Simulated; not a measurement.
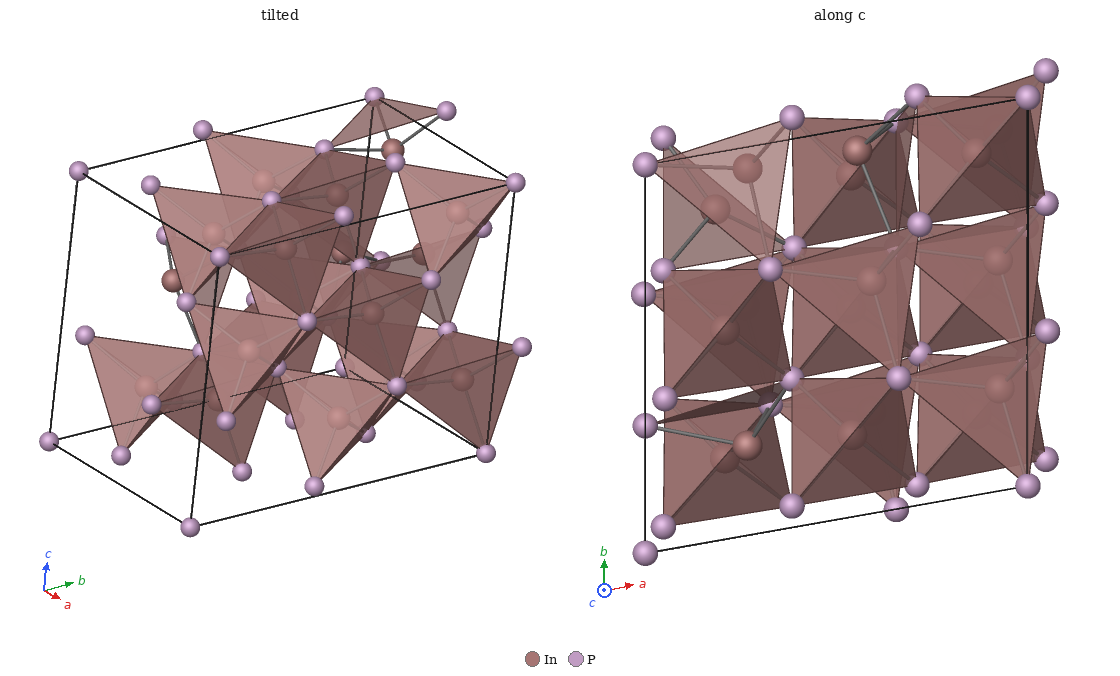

Structure drawing (polyhedral), viewed slightly off an axis and along the c axis. Thin lines show the simulation cell, with boundary atoms drawn in all their periodic places. Some neighbours outside the box are added.

The box has a = 10.038 Å, b = 10.038 Å, c = 10.038 Å, α = 77.89°, β = 77.89°, γ = 77.89°.

Bond cut-offs: In–P up to 3.24 Å (cut-off distances).

The composition is In18P17.

> What lies around P?

Four In in a distorted tetrahedral arrangement at about 2.5 to 2.7 Å.

> Describe the bonded network.

The bonds build a three-dimensional framework.

Starting structure: a structure listed in the Materials Project, repeated into a supercell with a point defect put in. The atoms were relaxed in a fixed cell with the program, DFT PBE, scalar-relativistic, plane waves, PAW.

The PBE relaxation behind this (35 atoms in its input) took 45 s on 4 threads of AMD EPYC 9R45 (Zen 5), with a peak memory of 3.9 GiB. The host was shared, so the time is rough. The program was a development build.
